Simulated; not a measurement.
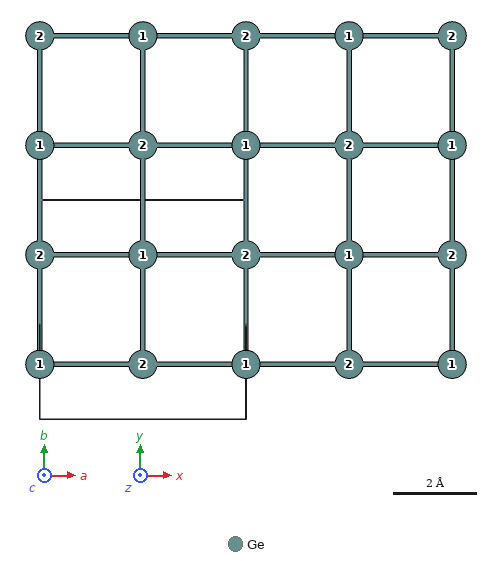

Solid Ge (Imma): the cell is strained in shear in the xy plane, with the atoms kept at their fractional coordinates. x, y and z are the Cartesian axes of the input. The picture shows the reference cell. Style: ball-and-stick. Shown: the conventional cell (2 times the calculation's cell), repeated 2 × 2 × 2 with one cell outlined, along the c axis. Lengths and directions refer to the drawn axes.

All numbers below come from an electronic-structure code, DFT PBEsol, scalar-relativistic, plane waves, PAW. Settings: plane-wave cutoff 420 eV; k-point mesh 20 × 20 × 20; occupations gaussian; smearing width 0.15 eV; no spin polarisation. Energies (free energies at the smearing named) are counted from the cell as listed in its source, which wasn't relaxed.

Input file:
```yaml
crystal:
  lattice:
    - [-2.495898, 2.650863, 1.436947]
    - [2.495898, -2.650863, 1.436947]
    - [2.495898, 2.650863, -1.436947]
  atoms:
    - { symbol: Ge, position: [0.185943, 0.935943, 0.25] }
    - { symbol: Ge, position: [0.814057, 0.064057, 0.75] }
basis:
  ecutwfc: 420
kpoints:
  mp_grid: { grid: [20, 20, 20] }
hamiltonian:
  xc: pbesol
scf:
  occupations: { method: gaussian, width: 0.15 }
output:
  forces: true
  stress: true
  eigenvalues: true
```

Command:
```bash
dft run input.yaml --threads 1 --pin off --max-ram 2560MiB --backend cpu --events-out ev --progress --plain --runs-dir out
```

What energies does the calculation give (the strain: −0.1000, −0.0750, −0.0500, −0.0250, 0.0000, 0.0125, 0.0250, 0.0375, 0.0500, 0.0625, 0.0750, 0.0875, 0.1000)?

| engineering shear strain | ΔE (meV/atom) |
| --- | --- |
| −0.1000 | 25.7 |
| −0.0750 | 14.8 |
| −0.0500 | 6.7 |
| −0.0250 | 1.7 |
| 0.0000 | 0.0 |
| 0.0125 | 0.4 |
| 0.0250 | 1.7 |
| 0.0375 | 3.8 |
| 0.0500 | 6.7 |
| 0.0625 | 10.4 |
| 0.0750 | 14.8 |
| 0.0875 | 20.0 |
| 0.1000 | 25.7 |

Points that are alike by symmetry were computed once.

Of the computed points the lowest is at the strain 0.00, 0.0 meV/atom. At the ends of the scan the energy is 25.7 meV/atom (−0.10) and 25.7 meV/atom (0.10). The unrelaxed reference is under a pressure of −2.5 GPa. The distortion takes the space group from Imma to C2/c. At the strain −0.10 the cell of the drawing goes a 4.992 → 4.998 Å, b 5.302 → 5.308 Å, γ 90.0° → 95.7°.

The computed profile (hollow markers are points alike by symmetry):

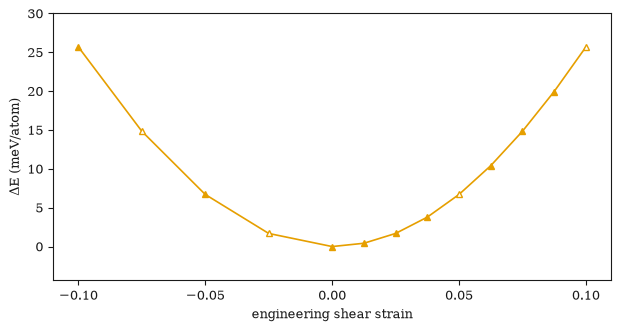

Run times: 8 of the runs behind this (PBEsol single point; inputs of 2 atoms) took 23 to 33 s of wall time each (median 24 s), on one thread of AMD EPYC 9R45 (Zen 5). The hosts were shared, so the times are rough. The program was a development build.
